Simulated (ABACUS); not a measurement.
# A series of single points on Ni

System: Ni (Fm-3m, 1 atom in the cell).
Method: Kohn-Sham DFT of a periodic cell, PBEsol, PseudoDojo NC SR 0.4.1 PBEsol standard, spin-polarised (ABACUS 3.10.1).

The 7 runs differ only in the geometry, by an even scaling of the cell at fixed fractional positions. The structure derives from a Materials Project entry.

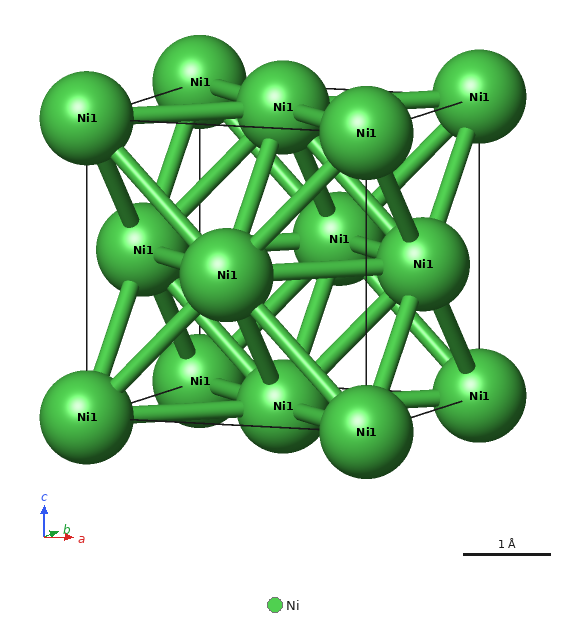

Figure 1. The structure of run 4 (ball-and-stick view of the cell 4 times as large as that of the calculation, set on its symmetry axes, seen slightly off an axis; atoms are numbered from 1 in the order of the input). An atom can appear more than once, as a periodic image.

## The input of run 4
```
INPUT_PARAMETERS
suffix              Ni
calculation         scf
basis_type          pw
pseudo_dir          ./
symmetry            1
dft_functional      pbesol
ecutwfc             98
pseudo_rcut         7
nspin               2
nbands              14
ks_solver           dav
smearing_method     fd
smearing_sigma      0.00367493
scf_thr             1e-08
scf_nmax            100
mixing_type         broyden
mixing_beta         0.4
cal_force           1
cal_stress          1
kpar                4
```

## File STRU of run 4
```
ATOMIC_SPECIES
Ni 58.6934 Ni.upf

LATTICE_CONSTANT
1.8897261246

LATTICE_VECTORS
0.0000000000 1.7375729330 1.7375729330
1.7375729330 0.0000000000 1.7375729330
1.7375729330 1.7375729330 0.0000000000

ATOMIC_POSITIONS
Direct

Ni
0.0
1
0.0000000000 0.0000000000 0.0000000000 1 1 1 mag 1
```

## File KPT of run 4
```
K_POINTS
0
Gamma
13 13 13 0 0 0
```

Command:
```bash
OMP_NUM_THREADS=1 mpirun -np 4 abacus > log
```

Lattice vectors (Å) and fractional positions of run 4:
```
   0.000000    1.737573    1.737573
   1.737573    0.000000    1.737573
   1.737573    1.737573    0.000000
Ni  0.000000  0.000000  0.000000
```

Run 6 differs from it as follows:
```diff
-0.0000000000 1.7375729330 1.7375729330
-1.7375729330 0.0000000000 1.7375729330
-1.7375729330 1.7375729330 0.0000000000
+0.0000000000 1.7604383569 1.7604383569
+1.7604383569 0.0000000000 1.7604383569
+1.7604383569 1.7604383569 0.0000000000
```

## Results, with one run withheld

| run | volume per atom (Å³) | free energy per atom, from the lowest run given (meV) | pressure (GPa) |
| --- | --- | --- | --- |
| 1 | 9.862 | 19.96 | 13.32 |
| 2 | 10.072 | 6.34 | 7.39 |
| 3 | 10.282 | 0.00 | 2.26 |
| 4 | 10.492 | 0.13 | −2.44 |
| 5 | 10.702 | 6.01 | −6.57 |
| 6 | 10.912 | ? | ? |
| 7 | 11.122 | 32.51 | −13.50 |

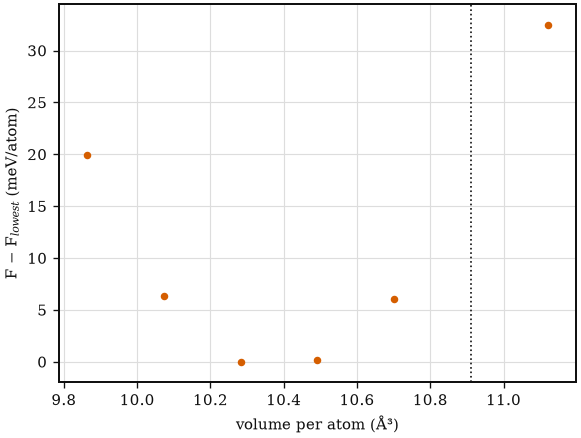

Figure 2. Free energy per atom of the runs given; the dotted line marks run 6.

Estimate the energy of run 6 from the others.

A cubic polynomial in V^(−2/3) (the Birch–Murnaghan form), fitted to the 6 runs given, misses them by under 0.01 meV per atom. With x = V^(−2/3) − 0.20977 Å⁻², it reads F = −0.64756 − 275.83 x + 3.7953e+05 x² + 7.6984e+05 x³ (meV per atom). At run 6 it gives 16.99 meV per atom, and the run itself gives 17.00. The slope of the fit gives a pressure −dF/dV of −10.18 GPa there, and the run prints −10.24 GPa. The two needn't agree exactly: the fit is approximate, and the printed stress is taken on a finite basis. The fit has its minimum at 10.381 Å³ per atom, where V d²F/dV² gives 230 GPa: the bulk modulus at this level, since symmetry fixes the shape and the positions.

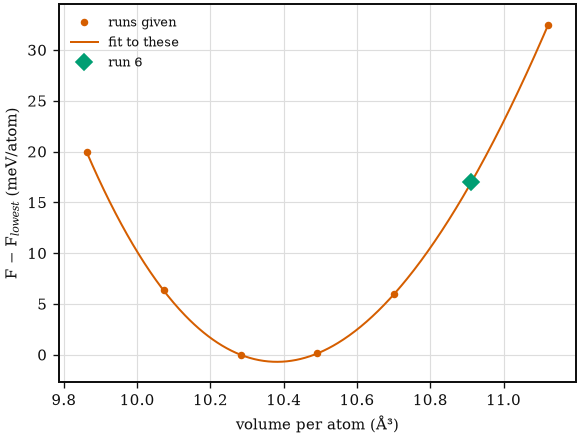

Figure 3. The fit and the withheld run.

## Some lines of the output (run 6)
```
[...]
                             Volume (A^3) = 10.9117
 E_Fermi        1.3498364884         18.3654676110
 E_Fermi        1.3436920485         18.2818682172
 E_Fermi        1.3480792041         18.3415585310
 E_Fermi        1.3484382131         18.3464430993
 E_Fermi        1.3488079006         18.3514729556
 E_Fermi        1.3488558498         18.3521253381
 E_Fermi        1.3487725701         18.3509922600
 E_KS(sigma->0) -335.3010574059      -4562.0049261449
 E_Fermi        1.3488005591         18.3513730691
 final etot is -4562.0118128 eV
 EFERMI = 18.351373069 eV
 TOTAL-PRESSURE: -102.364316 KBAR
 !FINAL_ETOT_IS -4562.0118128156082093 eV
```

Cost: 7 timed runs behind this (PBEsol equation of state) needed 14 to 19 s of wall time each (median 16 s), on 4 MPI ranks of Intel Xeon Platinum 8488C (Sapphire Rapids). The hosts were shared, so the times are rough.
